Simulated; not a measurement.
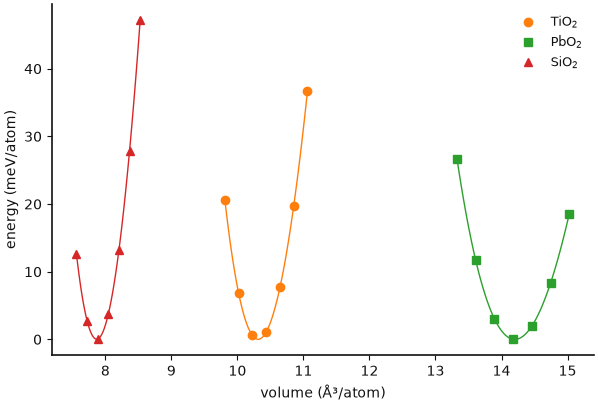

Plotted: energy against volume, with one curve for each compound, for PbO₂, SiO₂ and TiO₂ (all in space group P4_2/mnm (No. 136)).

Method: all-electron LAPW DFT, no spin polarisation; energies at scaled volumes of the given cell, shape and fractions fixed, counted from the fit's minimum, third-order Birch-Murnaghan fit. Level: PBEsol.

- occupations: Fermi–Dirac
- smearing width: 0.05 eV
- potentials: all electron LAPW, scalar relativistic

Settings that differ: TiO2: k mesh 6×6×9; PbO2: k mesh 6×6×8; SiO2: k mesh 6×6×10.

Order the curves by fitted equilibrium volume, smallest first.

Answer. SiO₂ 7.869, TiO₂ 10.314, PbO₂ 14.201 Å³/atom.

Order the curves by fitted bulk modulus, smallest first.

Answer. PbO₂ 139.2, TiO₂ 245.6, SiO₂ 315.6 GPa.

Keep in mind: spin-orbit coupling left out, heavy elements (PbO2); the atomic fractions, and in a volume scan the shape, are frozen while scaling, which makes layered, chain and framework solids too stiff.

Run times: 3 timed runs behind this (PBEsol equation of state; inputs of 6 atoms) took 97 s to 3.4 min of wall time each, on 4 threads of various Arm Neoverse and Intel Xeon processors. The hosts were shared with other jobs. The program was a development build.
